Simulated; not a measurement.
A series of calculations on BaAu$_{2}$

**1. Relaxation**

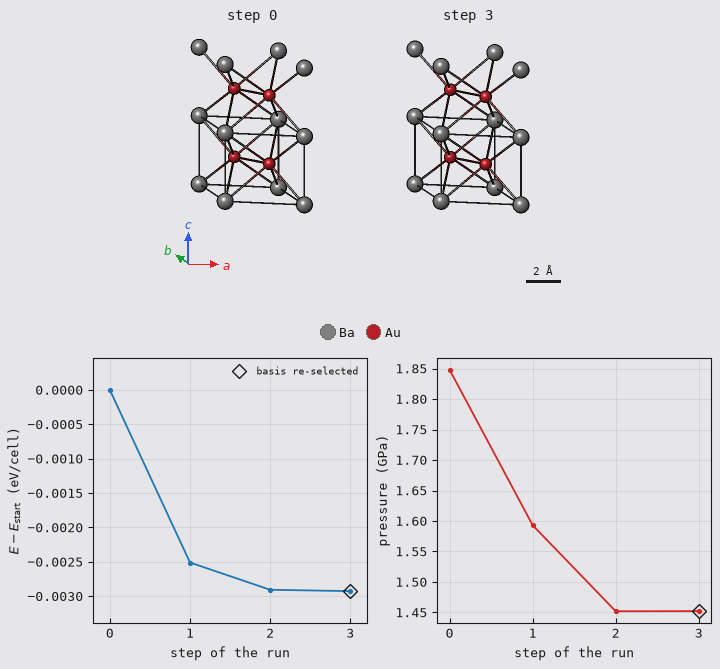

First and last geometry of a relaxation of crystalline BaAu₂ (set up in P6/mmm), with the history of the run. Style: ball-and-stick. Shown: the cell of the calculation, repeated 1 × 1 × 2 with one cell outlined, slightly off an axis.

Case: volume × 0.97, shape and atoms relaxed.

The calculation used an electronic-structure code, DFT r2SCAN, scalar-relativistic, plane waves, PAW.

The input:
```yaml
crystal:
  lattice:
    - [4.7889115663, 0.0, 0.0]
    - [-2.3944557831, 4.1473190729, 0.0]
    - [0.0, 0.0, 4.1592790465]
  atoms:
    - { symbol: Ba, position: [0.0, 0.0, 0.0] }
    - { symbol: Au, position: [0.3333333333, 0.6666666667, 0.5] }
    - { symbol: Au, position: [0.6666666667, 0.3333333333, 0.5] }
basis:
  ecutwfc: 500
kpoints:
  mp_grid: { grid: [12, 12, 10] }
hamiltonian:
  xc: r2scan
scf:
  occupations: { method: gaussian, width: 0.1 }
output:
  forces: true
  stress: true
  eigenvalues: true
relax:
  adjacent_minimum: "off"
  f_tol: 0.01
  max_steps: 30
  cell: { stress_tol: 0.1, fix: [volume] }
```

Launched with:
```bash
dft run input.yaml --threads 1 --pin off --max-ram 2560MiB --backend cpu --events-out ev --progress --plain --runs-dir out
```

Did the run converge, and what did it change?

It converged. Over 2 accepted moves (3 points after the start) the energy falls by 2.9 meV per cell of the calculation. All forces vanish by symmetry, so only the cell relaxes. The pressure goes from 1.85 to 1.45 GPa. The SCF was repeated once at an unchanged geometry on a basis and grid sized afresh for the cell, which shifted the energy by less than 0.05 meV per cell of the calculation at most. The atoms keep their places relative to the cell (all moves are under 0.005 Å). The drawn cell changes at constant volume: a = b 4.789 → 4.822 Å (+0.7 %), c 4.159 → 4.103 Å (−1.4 %). Among the contacts that change: Au2–Au3 2.765 → 2.784 Å. The space group stays P6/mmm (No. 191).

**2. Relaxation**

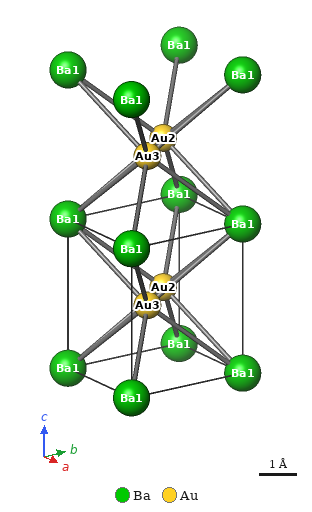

This is the input geometry for a relaxation of solid BaAu2 (set up in P6/mmm). Style: ball-and-stick. Shown: the cell of the calculation, repeated 1 × 1 × 2 with one cell outlined, slightly off an axis.

The calculation used DFT r2SCAN, scalar-relativistic, plane waves, PAW.

Input
```yaml
crystal:
  lattice:
    - [4.8040017148, 0.0, 0.0]
    - [-2.4020008574, 4.1603875249, 0.0]
    - [0.0, 0.0, 4.119]
  atoms:
    - { symbol: Ba, position: [0.0, 0.0, 0.0] }
    - { symbol: Au, position: [0.3333333333, 0.6666666667, 0.5] }
    - { symbol: Au, position: [0.6666666667, 0.3333333333, 0.5] }
basis:
  ecutwfc: 500
kpoints:
  mp_grid: { grid: [12, 12, 10] }
hamiltonian:
  xc: r2scan
scf:
  occupations: { method: gaussian, width: 0.1 }
output:
  forces: true
  stress: true
  eigenvalues: true
  write_density: true
  write_potential: true
  elf: true
  volumetric_format: npy
relax:
  adjacent_minimum: "off"
  f_tol: 0.005
  max_steps: 80
  cell: { stress_tol: 0.05 }
```

Launched with:
```bash
dft run input.yaml --threads 1 --pin off --max-ram 2560MiB --backend cpu --events-out ev --progress --plain --runs-dir out
```

### Where does the relaxation end?

The atoms keep their places relative to the cell (all moves are under 0.005 Å). The volume changes by +3.4 %, with a = b 4.804 → 4.838 Å (+0.7 %), c 4.119 → 4.202 Å (+2.0 %). Some distances before and after: Ba1–Au2 3.455 → 3.495 Å, Au2–Au3 2.774 → 2.793 Å. The space group stays P6/mmm (No. 191). After 4 accepted moves (5 points after the start) the energy has fallen by 5.0 meV per atom. All forces vanish by symmetry, so only the cell relaxes. The pressure goes from 1.82 to 0.01 GPa. At 1 point the geometry stayed and the basis and grid were re-selected for the new cell (energy shift of 0.2 meV per atom at most each time).

The end point in the same view:

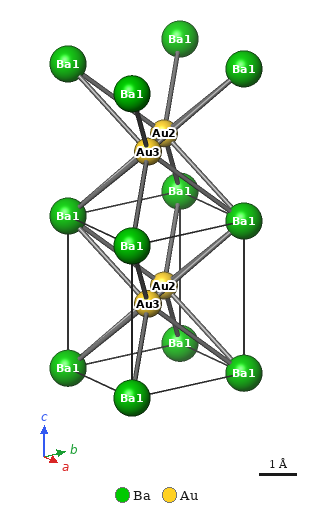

**3. A change**

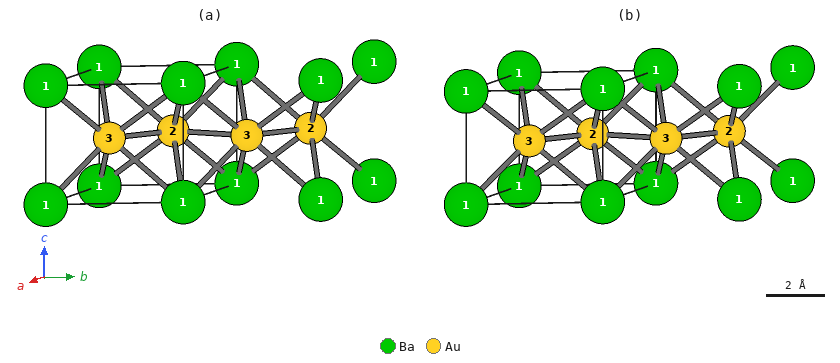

Left: crystalline BaAu₂ (set up in P6/mmm). Right: the same structure after one change, at the same scale. The picture is a ball-and-stick view of the cell of the calculation, repeated 1 × 2 × 1 with one cell outlined, seen slightly off an axis.

Method: DFT r2SCAN, scalar-relativistic, plane waves, PAW. Settings: plane-wave cutoff 500 eV; k-point mesh 12 × 12 × 10; occupations gaussian; smearing width 0.1 eV; no spin polarisation.

Question: What distinguishes the right structure from the left one?

Answer: The volume is changed by −6.0 %. The cell's shape and the atoms are relaxed at that volume.

Question: What does the change do?

Answer: Energy change: +15.6 meV per atom. Pressure: 0.0 GPa before, 3.0 GPa after. The drawn cell changes as follows: a = b 4.838 → 4.810 Å (−0.6 %), c 4.202 → 3.995 Å (−4.9 %); the volume changes by −6.0 %. The atoms keep their places relative to the cell (all moves are under 0.005 Å). Near-neighbour distances before and after: Au–Ba 3.495 → 3.421 Å, Au–Au 2.793 → 2.777 Å. The space group stays P6/mmm (No. 191).

Wall times with 3 atoms in the input: r2SCAN single point, 97 s; r2SCAN fixed-volume relaxation (2 runs), 1.9 to 2 min each; r2SCAN cell relaxation, 3.1 min. They ran on one thread of Arm Neoverse V2. The times give a sense of scale, and aren't a controlled comparison. The hosts were shared, and the program was a development build.
